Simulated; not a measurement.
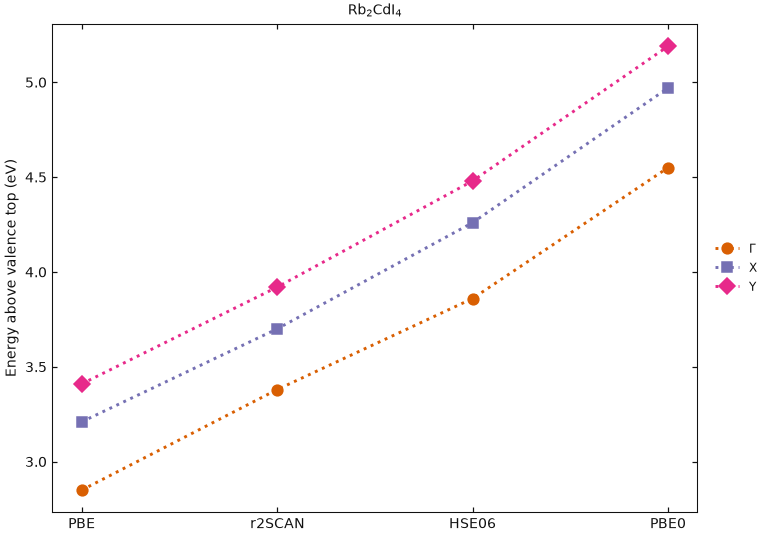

Lowest conduction level at each named k point, counted from the valence-band top at Γ, by several methods on one cell of Rb2CdI4, space group P2_1/m, 14 atoms in the cell, relaxed with r2SCAN; a = 8.26 Å, b = 8.37 Å, c = 10.11 Å, α = 90.00°, β = 108.23°, γ = 90.00°. All runs are without spin-orbit coupling and carry no moments. In reduced coordinates of the cell that was run, X is (−0.5, 0, 0) and Y is (0, 0, 0.5).

Q: Does PBE0 shift these levels rigidly from PBE?

A: The shifts are +1.70 eV at Γ, +1.76 eV at X and +1.78 eV at Y, and at points that aren't plotted +1.77 eV (Z), +1.82 eV (D), +1.80 eV (C), +1.79 eV (A) and +1.83 eV (E): over the named points that both runs hold, a spread of 0.13 eV on a mean of 1.78 eV, so one shift describes them well.

Q: How do the methods rank at Γ?

A: From low to high: PBE 2.85, r2SCAN 3.38, HSE06 3.86, PBE0 4.55 eV.

Q: Do the methods agree on which of these conduction levels is lowest?

A: Yes: all put it at Γ.

| method | program | Γ (eV) | X (eV) | Y (eV) |
| --- | --- | --- | --- | --- |
| PBE | unnamed code | 2.85 | 3.21 | 3.41 |
| r2SCAN | unnamed code | 3.38 | 3.70 | 3.92 |
| HSE06 | unnamed code | 3.86 | 4.26 | 4.48 |
| PBE0 | unnamed code | 4.55 | 4.97 | 5.19 |

Settings. PBE: built-in PAW set, 4×4×4 k mesh, 420 eV cutoff, Fermi-Dirac smearing of 0.02 eV. r2SCAN: built-in PAW set, 4×4×4 k mesh, 500 eV cutoff, fixed occupations. HSE06: built-in PAW set, 2×2×2 k mesh, 420 eV cutoff, fixed occupations. PBE0: built-in PAW set, 2×2×2 k mesh, 420 eV cutoff, fixed occupations.

Spin-orbit coupling is left out, which matters for I. The cell comes from a database of computed structures, and whether it is the stable form of this composition wasn't checked. r2SCAN, HSE06 and PBE0: the PAW data sets were made with another functional. LDA, GGA and most meta-GGA functionals understate gaps. In reduced coordinates of the cell that was run, Z is (0, 0.5, 0), D is (0, 0.5, 0.5), C is (−0.5, 0, 0.5), A is (−0.5, 0.5, 0) and E is (−0.5, 0.5, 0.5).

Wall times with 14 atoms in the input: PBE band structure, 9.7 s; r2SCAN single point, 18 s; PBE0 single point, 2.3 min; HSE06 single point, 2.3 min. They ran on one NVIDIA H100 GPU, with 2 threads of AMD EPYC 7R13 (Zen 3). This isn't a like-for-like benchmark. The hosts were shared, and the program was a development build.
